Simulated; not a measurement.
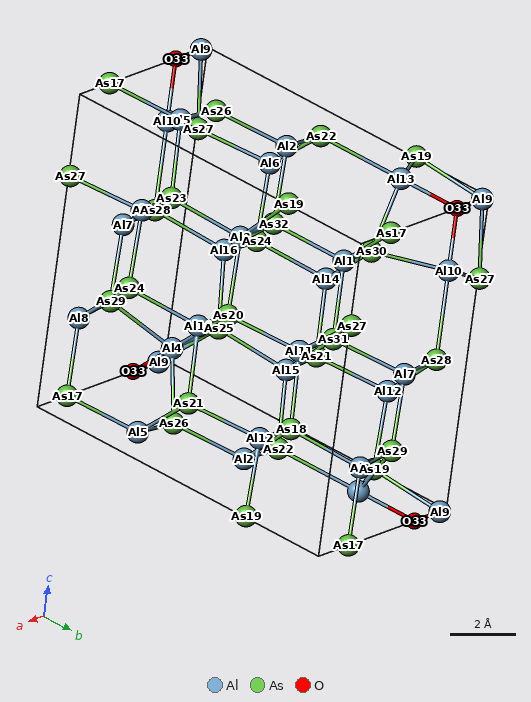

Fig. 1: The structure of the first run (ball-and-stick view of the cell of the calculation, seen slightly off an axis; atoms are numbered from 1 in the order of the input). Near neighbours in the crystal (not all of them lie inside the picture): Al has 4 As at 2.47 to 2.48 Å; Al has 4 As at 2.48 to 2.83 Å and 1 O at 1.97 Å; As has 4 Al at 2.47 to 2.83 Å; O has 4 Al at 1.97 Å.

**Two runs on Al16As16O**

System: Al16As16O (defect cell, 33 atoms in the cell, total charge −2).
Method of the first run: DFT PBE, scalar-relativistic, plane waves, PAW, no spin polarisation.

The structure derives from a Materials Project entry. Text and figures count atoms from 1; the logs count them from 0 in places.

**The input, the first run**
```yaml
crystal:
  lattice:
    - [5.727912321, 5.727912321, 5.727912321]
    - [-5.727912321, 5.727912321, -5.727912321]
    - [-5.727912321, -5.727912321, 5.727912321]
  atoms:
    - { symbol: Al, position: [0.5096293726, 0.7529841497, 0.7529841497] }
    - { symbol: Al, position: [0.4970158503, 0.5066452229, 0.0] }
    - { symbol: Al, position: [0.7433547771, 0.4933547771, 0.7403706274] }
    - { symbol: Al, position: [0.4489592213, 0.1989592213, 0.1989592213] }
    - { symbol: Al, position: [0.7566452229, 0.2470158503, 0.0] }
    - { symbol: Al, position: [0.0029841497, 0.2596293726, 0.7529841497] }
    - { symbol: Al, position: [0.4970158503, 0.0, 0.5066452229] }
    - { symbol: Al, position: [0.7566452229, 0.0, 0.2470158503] }
    - { symbol: Al, position: [0.0510407787, 0.0, 0.0] }
    - { symbol: Al, position: [0.25, 0.0, 0.8010407787] }
    - { symbol: Al, position: [0.7433547771, 0.7403706274, 0.4933547771] }
    - { symbol: Al, position: [0.0029841497, 0.7529841497, 0.2596293726] }
    - { symbol: Al, position: [0.25, 0.8010407787, 0.0] }
    - { symbol: Al, position: [-0.0096293726, 0.4933547771, 0.4933547771] }
    - { symbol: Al, position: [0.25, 0.5066452229, 0.2470158503] }
    - { symbol: Al, position: [0.25, 0.2470158503, 0.5066452229] }
    - { symbol: As, position: [0.7659997696, 0.0, 0.0] }
    - { symbol: As, position: [0.75, 0.75, 0.25] }
    - { symbol: As, position: [-0.0141415721, 0.7358584279, 0.0] }
    - { symbol: As, position: [0.7340002304, 0.4840002304, 0.4840002304] }
    - { symbol: As, position: [0.0, 0.5, 0.25] }
    - { symbol: As, position: [0.25, 0.5159997696, 0.0] }
    - { symbol: As, position: [0.75, 0.25, 0.75] }
    - { symbol: As, position: [0.0, 0.25, 0.5] }
    - { symbol: As, position: [0.25, 0.2641415721, 0.2641415721] }
    - { symbol: As, position: [0.5141415721, 0.2641415721, 0.0] }
    - { symbol: As, position: [-0.0141415721, 0.0, 0.7358584279] }
    - { symbol: As, position: [0.25, 0.0, 0.5159997696] }
    - { symbol: As, position: [0.5141415721, 0.0, 0.2641415721] }
    - { symbol: As, position: [0.25, 0.7358584279, 0.7358584279] }
    - { symbol: As, position: [0.5, 0.75, 0.5] }
    - { symbol: As, position: [0.5, 0.5, 0.75] }
    - { symbol: O, position: [0.25, 0.0, 0.0] }
  host:
    lattice:
      - [0.0, 2.8639561605, 2.8639561605]
      - [2.8639561605, 0.0, 2.8639561605]
      - [2.8639561605, 2.8639561605, 0.0]
    atoms:
      - { symbol: Al, position: [0.0, 0.0, 0.0] }
      - { symbol: As, position: [0.75, 0.75, 0.75] }
total_charge: -2
basis:
  ecutwfc: 420
  xc_grid: 2
kpoints:
  mp_grid: { grid: [2, 2, 2], shift: [0.5, 0.5, 0.5] }
hamiltonian:
  xc: pbe
scf:
  occupations: { method: gaussian, width: 0.01 }
output:
  forces: true
  stress: false
  eigenvalues: true
  charged_corrections:
    defect_position: [0.25, 0.0, 0.0]
    epsilon: [[11.5641, 0.0, 0.0], [0.0, 11.5641, 0.0], [0.0, 0.0, 11.5641]]
  write_density: true
  write_potential: true
  elf: true
  volumetric_format: npy
relax:
  adjacent_minimum: "off"
  f_tol: 0.025
  max_steps: 45
```

Launched with:
```bash
dft run input.yaml --threads 4 --pin off --max-ram 6144MiB --backend cpu --events-out ev --progress --plain --runs-dir out
```

Hardware: 4 threads of Intel Xeon (Sapphire Rapids), 16 GiB of memory available, shared host.

**Output, shortened to warnings, some set-up lines, iterations and results (the first run)**
```
Basis set: ecut = 420 eV, 14771 PW (Γ), exchange–correlation on 144×144×144 points (8 copies of the dense FFT grid, shifted against one another)
Symmetry: 24 space group operations
k-points: 2 of 8 (time reversal used)
Initial density: superposition of atomic densities (neutral atoms scaled as one to the charged cell's electrons: chi_scale 0, normalization atom), corrected by the library's trained network
[...]
SCF iter   1: F=—  HF=-86868.615868 eV  |F-HF|=—  |Δ(HF+E_count)|=         —  Δρ=1.49e-2  dr2=2.46e0  ethr=1.77e-3  ⟨swp⟩=6.5  Hψ=1438  notcnv=0  defer=13
SCF iter   2: F=—  HF=-86867.725308 eV  |F-HF|=—  |Δ(HF+E_count)|=   8.91e-1  Δρ=7.22e-3  dr2=4.66e-1  ethr=8.33e-4  ⟨swp⟩=3.0  Hψ=739  notcnv=0  defer=43
SCF iter   3: F=—  HF=-86867.474123 eV  |F-HF|=—  |Δ(HF+E_count)|=   2.51e-1  Δρ=2.48e-3  dr2=4.25e-2  ethr=1.58e-4  ⟨swp⟩=3.0  Hψ=638  notcnv=0  defer=43
SCF iter   4: F=—  HF=-86867.454432 eV  |F-HF|=—  |Δ(HF+E_count)|=   1.97e-2  Δρ=6.54e-4  dr2=3.10e-3  ethr=1.44e-5  ⟨swp⟩=3.0  Hψ=647  notcnv=0  defer=43
SCF iter   5: F=—  HF=-86867.454890 eV  |F-HF|=—  |Δ(HF+E_count)|=   4.57e-4  Δρ=4.31e-4  dr2=1.31e-3  ethr=1.05e-6  ⟨swp⟩=2.0  Hψ=521  notcnv=0  defer=43
[... 22 lines ...]
SCF iter   3: F=—  HF=-86867.481921 eV  |F-HF|=—  |Δ(HF+E_count)|=   7.67e-5  Δρ=4.02e-5  dr2=1.00e-5  ethr=1.25e-8  ⟨swp⟩=2.0  Hψ=455  notcnv=0  defer=43
SCF iter   4: F=—  HF=-86867.481920 eV  |F-HF|=—  |Δ(HF+E_count)|=   7.27e-7  Δρ=5.89e-6  dr2=3.15e-7  ethr=3.39e-9  ⟨swp⟩=2.0  Hψ=455  notcnv=0  defer=43
SCF iter   5: F=-86867.481920 eV  HF=-86867.481920 eV  |F-HF|=0.00e0  |Δ(HF+E_count)|=   9.04e-8  Δρ=1.40e-6  dr2=1.61e-8  ethr=3.38e-11  ⟨swp⟩=13.5  Hψ=2165  notcnv=0
SCF 4 converged in 5 iterations: F = -86867.481920 eV  dr2 = 1.61e-8
relax step   4: F+E_penalty+E_count = -86867.48192010 eV  Δ(F+E_penalty+E_count) = -6.021e-4 eV  max|allowed force component| = 3.479e-3 eV/Å  Δτ_max = 0.0048 Å  (5 SCF …
SCF converged after 5 iterations
Free energy (F): -86867.481920 eV
Harris-Foulkes:  -86867.481920 eV  (|F-HF|=0.00e0)
Internal energy: -86867.481920 eV  (E = F + TS)
E sigma→0 (E₀):  -86867.481920 eV
Fermi energy:    6.951665 eV
--- Per-component energies (eV) ---
  E_band       = -4332.023880
  E_kinetic    = 2217.448031
  E_local      = -34518.195972  (includes V_loc(G=0)·N_el)
  E_nonlocal   = -10514.240581
  E_hartree    = 18359.548232
  E_xc         = -1993.227927
  E_vxc        = -1847.109174  (∫ρ·V_xc dr)
  E_paw        = -37003.916810  (= ΣΔE_a)
  E_vpaw       = 3610.980898  (= ΣTr[D̂ρ^β])
  E_aug_tail   = 0.002555  (compensation charges beyond the density's cutoff)
  E_ewald      = -23414.899450
  E_smearing   = -0.000000  (= −TS)
  E_closure    = 0.000000  (closes the sum)
  E_deformation_potential = -25.244264  (in the stress; not in F)
  Σ components = -86867.481920   (vs F -86867.481920, Δ=0.00e0)
--- Forces (eV/Å), atoms counted from 1 ---
  atom   1  Al     0.00163506    -0.00151167    -0.00151167
  atom   2  Al     0.00151167     0.00163506     0.00151167
  atom   3  Al    -0.00151167    -0.00163506     0.00151167
  atom   4  Al    -0.00347896     0.00347896     0.00347896
  atom   5  Al    -0.00151167     0.00163506    -0.00151167
  atom   6  Al     0.00151167    -0.00151167    -0.00163506
  atom   7  Al     0.00151167     0.00151167     0.00163506
  atom   8  Al    -0.00151167    -0.00151167     0.00163506
  atom   9  Al    -0.00347896    -0.00347896    -0.00347896
  atom  10  Al     0.00347896     0.00347896    -0.00347896
  atom  11  Al    -0.00151167     0.00151167    -0.00163506
  atom  12  Al     0.00151167    -0.00163506    -0.00151167
  atom  13  Al     0.00347896    -0.00347896     0.00347896
  atom  14  Al     0.00163506     0.00151167     0.00151167
  atom  15  Al    -0.00163506    -0.00151167     0.00151167
  atom  16  Al    -0.00163506     0.00151167    -0.00151167
  atom  17  As     0.00298843     0.00298843     0.00298843
  atom  18  As    -0.00000000     0.00000000     0.00000000
  atom  19  As     0.00000000     0.00145128    -0.00000000
  atom  20  As     0.00298843    -0.00298843    -0.00298843
  atom  21  As     0.00000000    -0.00000000     0.00000000
  atom  22  As    -0.00298843     0.00298843    -0.00298843
  atom  23  As     0.00000000     0.00000000     0.00000000
  atom  24  As     0.00000000     0.00000000    -0.00000000
  atom  25  As     0.00145128    -0.00000000    -0.00000000
  atom  26  As     0.00000000    -0.00145128    -0.00000000
  atom  27  As     0.00000000    -0.00000000     0.00145128
  atom  28  As    -0.00298843    -0.00298843     0.00298843
  atom  29  As     0.00000000    -0.00000000    -0.00145128
[...]
```

The input of the second run differs as follows (lines with − go, lines with + come):
```diff
-  mp_grid: { grid: [2, 2, 2], shift: [0.5, 0.5, 0.5] }
+  mp_grid: { grid: [1, 1, 1], shift: [0.5, 0.5, 0.5] }
-  stress: false
-  charged_corrections:
-    defect_position: [0.25, 0.0, 0.0]
-    epsilon: [[11.5641, 0.0, 0.0], [0.0, 11.5641, 0.0], [0.0, 0.0, 11.5641]]
-  write_density: true
-  write_potential: true
-  elf: true
-  volumetric_format: npy
```

How does the second run compare with the first run?

The free energy of the second run is 19.8 meV per atom higher, which measures how much it depends on this numerical setting. The gap on the mesh goes from 2.06 to 2.39 eV. The SCF takes 30 iterations over all geometry steps against 24. The irreducible k-points go from 2 to 1. On the same kind of shared host the second run took about 0.35 times as long.

**Output, shortened to warnings, some set-up lines, iterations and results (the second run)**
```
Basis set: ecut = 420 eV, 14771 PW (Γ), exchange–correlation on 144×144×144 points (8 copies of the dense FFT grid, shifted against one another)
Symmetry: 24 space group operations
k-points: 1
Initial density: superposition of atomic densities (neutral atoms scaled as one to the charged cell's electrons: chi_scale 0, normalization atom), corrected by the library's trained network
[...]
SCF iter   1: F=—  HF=-86867.840332 eV  |F-HF|=—  |Δ(HF+E_count)|=         —  Δρ=1.46e-2  dr2=2.19e0  ethr=1.77e-3  ⟨swp⟩=7.0  Hψ=746  notcnv=0
SCF iter   2: F=—  HF=-86867.035015 eV  |F-HF|=—  |Δ(HF+E_count)|=   8.05e-1  Δρ=7.14e-3  dr2=4.27e-1  ethr=7.41e-4  ⟨swp⟩=3.0  Hψ=361  notcnv=0  defer=29
SCF iter   3: F=—  HF=-86866.804214 eV  |F-HF|=—  |Δ(HF+E_count)|=   2.31e-1  Δρ=2.58e-3  dr2=4.54e-2  ethr=1.44e-4  ⟨swp⟩=3.0  Hψ=304  notcnv=0  defer=29
SCF iter   4: F=—  HF=-86866.784893 eV  |F-HF|=—  |Δ(HF+E_count)|=   1.93e-2  Δρ=6.78e-4  dr2=3.31e-3  ethr=1.54e-5  ⟨swp⟩=3.0  Hψ=307  notcnv=0  defer=29
SCF iter   5: F=—  HF=-86866.785387 eV  |F-HF|=—  |Δ(HF+E_count)|=   4.94e-4  Δρ=4.94e-4  dr2=1.77e-3  ethr=1.12e-6  ⟨swp⟩=3.0  Hψ=361  notcnv=0  defer=29
[... 30 lines ...]
SCF iter   3: F=—  HF=-86866.827516 eV  |F-HF|=—  |Δ(HF+E_count)|=   7.36e-5  Δρ=4.83e-5  dr2=1.33e-5  ethr=1.40e-8  ⟨swp⟩=2.0  Hψ=220  notcnv=0  defer=29
SCF iter   4: F=—  HF=-86866.827514 eV  |F-HF|=—  |Δ(HF+E_count)|=   2.03e-6  Δρ=6.65e-6  dr2=4.77e-7  ethr=4.51e-9  ⟨swp⟩=2.0  Hψ=220  notcnv=0  defer=29
SCF iter   5: F=-86866.827514 eV  HF=-86866.827514 eV  |F-HF|=1.08e-8  |Δ(HF+E_count)|=   1.07e-7  Δρ=1.84e-6  dr2=3.18e-8  ethr=3.38e-11  ⟨swp⟩=9.0  Hψ=732  notcnv=0
SCF 5 converged in 5 iterations: F = -86866.827514 eV  dr2 = 3.18e-8
relax step   5: F+E_penalty+E_count = -86866.82751433 eV  Δ(F+E_penalty+E_count) = -4.270e-4 eV  max|allowed force component| = 4.874e-4 eV/Å  Δτ_max = 0.0027 Å  (5 SCF …
SCF converged after 5 iterations
Free energy (F): -86866.827514 eV
Harris-Foulkes:  -86866.827514 eV  (|F-HF|=1.08e-8)
Internal energy: -86866.827514 eV  (E = F + TS)
E sigma→0 (E₀):  -86866.827514 eV
Fermi energy:    6.885579 eV
--- Per-component energies (eV) ---
  E_band       = -4321.698665
  E_kinetic    = 2220.467233
  E_local      = -34527.943018  (includes V_loc(G=0)·N_el)
  E_nonlocal   = -10515.991654
  E_hartree    = 18369.501252
  E_xc         = -1993.666402
  E_vxc        = -1847.846451  (∫ρ·V_xc dr)
  E_paw        = -37004.091559  (= ΣΔE_a)
  E_vpaw       = 3610.607393  (= ΣTr[D̂ρ^β])
  E_aug_tail   = 0.002541  (compensation charges beyond the density's cutoff)
  E_ewald      = -23415.105907
  E_smearing   = -0.000000  (= −TS)
  E_closure    = -0.000000  (closes the sum)
  E_deformation_potential = -25.244264  (in the stress; not in F)
  Σ components = -86866.827514   (vs F -86866.827514, Δ=0.00e0)
--- Forces (eV/Å), atoms counted from 1 ---
  atom   1  Al     0.00027458     0.00036582     0.00036582
  atom   2  Al    -0.00036582     0.00027458    -0.00036582
  atom   3  Al     0.00036582    -0.00027458    -0.00036582
  atom   4  Al    -0.00006195     0.00006195     0.00006195
  atom   5  Al     0.00036582     0.00027458     0.00036582
  atom   6  Al    -0.00036582     0.00036582    -0.00027458
  atom   7  Al    -0.00036582    -0.00036582     0.00027458
  atom   8  Al     0.00036582     0.00036582     0.00027458
  atom   9  Al    -0.00006195    -0.00006195    -0.00006195
  atom  10  Al     0.00006195     0.00006195    -0.00006195
  atom  11  Al     0.00036582    -0.00036582    -0.00027458
  atom  12  Al    -0.00036582    -0.00027458     0.00036582
  atom  13  Al     0.00006195    -0.00006195     0.00006195
  atom  14  Al     0.00027458    -0.00036582    -0.00036582
  atom  15  Al    -0.00027458     0.00036582    -0.00036582
  atom  16  Al    -0.00027458    -0.00036582     0.00036582
  atom  17  As     0.00015338     0.00015338     0.00015338
  atom  18  As    -0.00000000     0.00000000    -0.00000000
  atom  19  As     0.00000000     0.00048739     0.00000000
  atom  20  As     0.00015338    -0.00015338    -0.00015338
  atom  21  As    -0.00000000    -0.00000000     0.00000000
  atom  22  As    -0.00015338     0.00015338    -0.00015338
  atom  23  As    -0.00000000     0.00000000    -0.00000000
  atom  24  As     0.00000000     0.00000000     0.00000000
  atom  25  As     0.00048739    -0.00000000     0.00000000
  atom  26  As    -0.00000000    -0.00048739     0.00000000
  atom  27  As    -0.00000000     0.00000000     0.00048739
  atom  28  As    -0.00015338    -0.00015338     0.00015338
  atom  29  As     0.00000000     0.00000000    -0.00048739
[...]
```

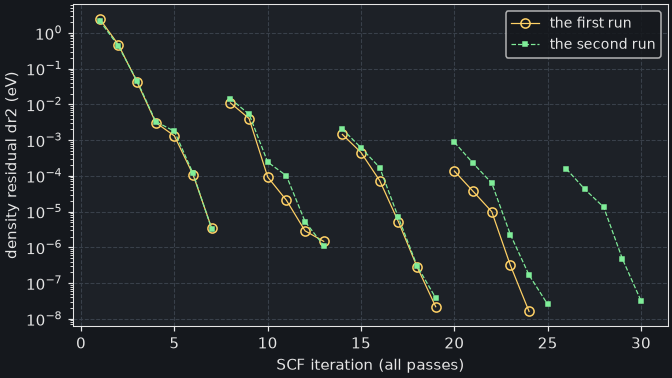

Fig. 2: Convergence of the two runs: density residual dr2 against the SCF iteration. A break in a curve parts two SCF passes. The first run takes 24 iterations in all, and the second run takes 30.

**The two runs side by side**

| quantity | the first run | the second run |
| --- | --- | --- |
| outcome | converged | converged |
| free energy per atom (eV) | −2632.3479 | −2632.3281 |
| gap on the mesh (eV) | 2.06 | 2.39 |
| largest force (eV/Å) | 0.006 | 0.001 |
| SCF iterations | 24 | 30 |
| irreducible k-points | 2 | 1 |
| wall time (shared host) | 30 s | 11 s |

For the second run: These settings are looser than, or depart from, a standard set-up, so the numbers are not reference values for this system.
